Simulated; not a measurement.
## A series of single points on AlN

System: AlN (P1, 4 atoms in the cell).
Method: DFT r2SCAN, scalar-relativistic, plane waves, PAW, no spin polarisation.

The 5 runs differ only in the geometry, by a shift of atoms along one path in a fixed cell. The shift s is measured from run 3: N3 moves along the Cartesian direction (0.58, 0.58, 0.58). The structure derives from an entry of the Crystallography Open Database.

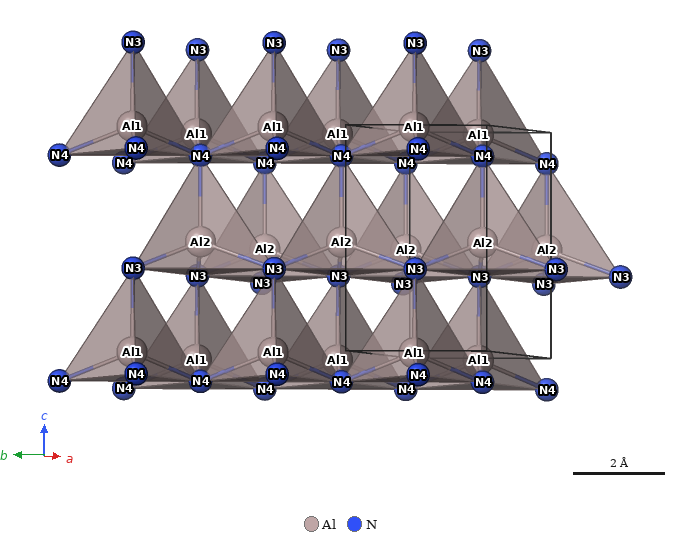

Figure 1. The structure of run 3 (polyhedral view of the cell of the calculation, repeated 2 × 3 × 1, seen at an oblique angle; polyhedra are completed across the faces of the cell; atoms are numbered from 1 in the order of the input). An atom can appear more than once, as a periodic image.

### Input of run 3
```yaml
crystal:
  lattice:
    - [3.1066653386, 0.0, 0.0]
    - [-1.5533326693, 2.6904511043, 0.0]
    - [0.0, 0.0, 4.9784048354]
  atoms:
    - { symbol: Al, position: [0.3333333333, 0.6666666667, 0.0016929024] }
    - { symbol: Al, position: [0.6666666667, 0.3333333333, 0.5016929024] }
    - { symbol: "N", position: [0.3040194709, 0.64520743, 0.371710004] }
    - { symbol: "N", position: [0.6666666667, 0.3333333333, 0.8833070976] }
basis:
  ecutwfc: 500
kpoints:
  mp_grid: { grid: [12, 12, 6] }
hamiltonian:
  xc: r2scan
scf:
  occupations: { method: gaussian, width: 0.05 }
output:
  forces: true
  stress: true
  eigenvalues: true
```

Command:
```bash
dft run input.yaml --threads 1 --pin off --max-ram 2560MiB --backend cpu --events-out ev --progress --plain --runs-dir out
```

Run 4 differs from it as follows:
```diff
-    - { symbol: "N", position: [0.3040194709, 0.64520743, 0.371710004] }
+    - { symbol: "N", position: [0.3773041269, 0.6988555216, 0.400702738] }
```

### Results, with one run withheld

```tsv
run	shift s of N3 (Å)	free energy per atom, from the lowest run given (meV)	pressure (GPa)	gap on the mesh (eV)	force along the path (eV/Å)
1	−0.1000	64.43	2.86	4.74	3.391
2	−0.0500	27.06	1.66	4.84	2.582
3	0.0000	0.00	0.78	4.90	1.744
4	0.2500	?	?	?	?
5	0.3000	68.16	2.62	4.57	−3.621
```

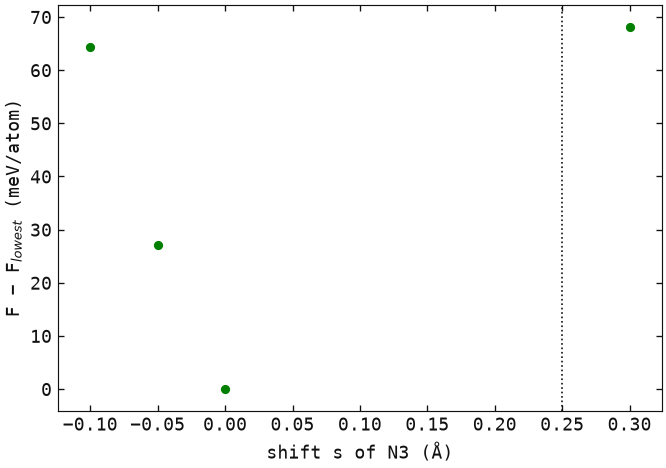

Figure 2. Free energy per atom of the runs given; the dotted line marks run 4.

What should run 4 give?

A quadratic polynomial in the coordinate, fitted to the 4 runs given, misses them by at most 0.19 meV per atom. With x = s − 0.0375, it reads F = −12.814 − 263.03 x + 2177.1 x² (meV per atom). At run 4 it gives 29.60 meV per atom, and the run itself gives 28.61. The slope of the fit gives a force −dF/ds of −2.649 eV/Å along the path (summed over the atoms that move), and the printed forces give −2.708 eV/Å. The fit has its minimum at s = 0.0979 Å. The fit misses that run by 0.99 meV per atom. The gap on the mesh lies between 4.57 eV (run 5) and 4.90 eV (run 3); run 4 has 4.67 eV. These are gaps of this functional on this mesh, which can miss the band edges; they aren't the measured gap.

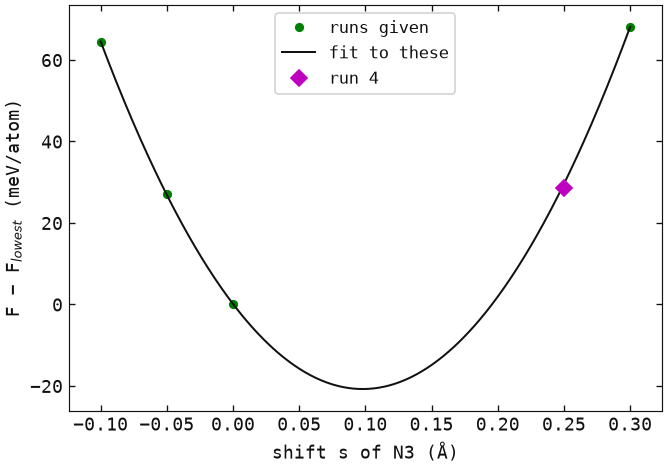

Figure 3. The fit and the withheld run.

### Output, shortened to warnings, some set-up lines, iterations and results (run 4)
```
Basis set: ecut = 500 eV, 1087 PW (Γ), exchange–correlation on 96×96×160 points (64 copies of the dense FFT grid, shifted against one another)
Symmetry: 1 space group operations
k-points: 436 of 864 (time reversal used)
Initial density: superposition of atomic densities (neutral atoms: chi_scale 0, normalization atom), corrected by the library's trained network
[...]
SCF iter   1: F=—  HF=-1856.626892 eV  |F-HF|=—  |Δ(HF+E_count)|=         —  Δρ=6.61e-3  dr2=1.82e-2  dr2_τ=3.18e-1  ethr=1.77e-3  ⟨swp⟩=5.8  Hψ=35062  notcnv=0
SCF iter   2: F=—  HF=-1856.768472 eV  |F-HF|=—  |Δ(HF+E_count)|=   1.42e-1  Δρ=4.53e-3  dr2=3.84e-3  dr2_τ=3.10e-4  ethr=1.13e-4  ⟨swp⟩=2.5  Hψ=14279  notcnv=0
SCF iter   3: F=—  HF=-1856.768223 eV  |F-HF|=—  |Δ(HF+E_count)|=   2.50e-4  Δρ=8.79e-4  dr2=2.73e-4  dr2_τ=6.86e-5  ethr=2.40e-5  ⟨swp⟩=2.1  Hψ=7816  notcnv=0
SCF iter   4: F=—  HF=-1856.768199 eV  |F-HF|=—  |Δ(HF+E_count)|=   2.38e-5  Δρ=4.33e-4  dr2=1.01e-4  dr2_τ=1.10e-5  ethr=1.70e-6  ⟨swp⟩=2.0  Hψ=7967  notcnv=0
SCF iter   5: F=—  HF=-1856.768171 eV  |F-HF|=—  |Δ(HF+E_count)|=   2.76e-5  Δρ=7.09e-5  dr2=2.13e-6  dr2_τ=1.49e-7  ethr=6.32e-7  ⟨swp⟩=2.5  Hψ=7793  notcnv=0
SCF iter   6: F=—  HF=-1856.768171 eV  |F-HF|=—  |Δ(HF+E_count)|=   3.45e-7  Δρ=2.44e-5  dr2=1.84e-7  dr2_τ=1.58e-8  ethr=1.33e-8  ⟨swp⟩=2.0  Hψ=7800  notcnv=0
SCF iter   7: F=-1856.768171 eV  HF=-1856.768171 eV  |F-HF|=2.58e-10  |Δ(HF+E_count)|=   1.03e-7  Δρ=6.77e-6  dr2=1.52e-8  dr2_τ=6.28e-10  ethr=6.25e-10  ⟨swp⟩=4.6  Hψ=21122  …
SCF 1 converged in 7 iterations: F = -1856.768171 eV  dr2 = 1.52e-8
SCF converged after 7 iterations
Free energy (F): -1856.768171 eV
Harris-Foulkes:  -1856.768171 eV  (|F-HF|=2.58e-10)
Internal energy: -1856.768171 eV  (E = F + TS)
E sigma→0 (E₀):  -1856.768171 eV
Fermi energy:    9.429670 eV
--- Per-component energies (eV) ---
  E_band       = 23.159406
  E_kinetic    = 321.625692
  E_local      = -450.454727  (includes V_loc(G=0)·N_el)
  E_nonlocal   = 108.721566
  E_hartree    = 158.069684
  E_xc         = -197.857132
  E_vxc        = -238.543396  (∫ρ·V_xc dr)
  E_paw        = -1205.013308  (= ΣΔE_a)
  E_vpaw       = -47.139681  (= ΣTr[D̂ρ^β])
  E_aug_tail   = 0.000036  (compensation charges beyond the density's cutoff)
  E_vtau       = 12.813015  (kinetic-family band-sum trace: ∫τ·v_τ [+ j·A + Jᵃ·Aᵃ] dr)
  E_ewald      = -591.680636
  E_core_change = -0.179345  (= ΣΔE_core)
  E_smearing   = -0.000000  (= −TS)
  E_closure    = -0.000000  (closes the sum)
  Σ components = -1856.768171   (vs F -1856.768171, Δ=0.00e0)
--- Forces (eV/Å), atoms counted from 1 ---
  atom   1  Al     0.16651567     0.16650844     0.34733505
  atom   2  Al     0.99885103     1.46313912     0.76321640
  atom   3  N     -1.22327312    -1.70248975    -1.76411137
  atom   4  N      0.05789545     0.07283524     0.65381461
  max |Σ_I F_I| component: 2.55e-4 eV/Å
--- Stress (GPa, compression-positive) ---
       -1.001030      -3.919783       0.873202
       -3.919711       7.943704       1.746539
        0.873345       1.746687      -2.619768
  P = ⅓ Tr σ = 1.4410 GPa (14.410 kbar)
```

Run times: 5 timed runs behind this (r2SCAN single point; inputs of 4 atoms) took 32 to 38 s of wall time each (median 34 s), on one thread of Intel Xeon Platinum 8375C (Ice Lake). The hosts were shared, so the times are rough. The program was a development build.
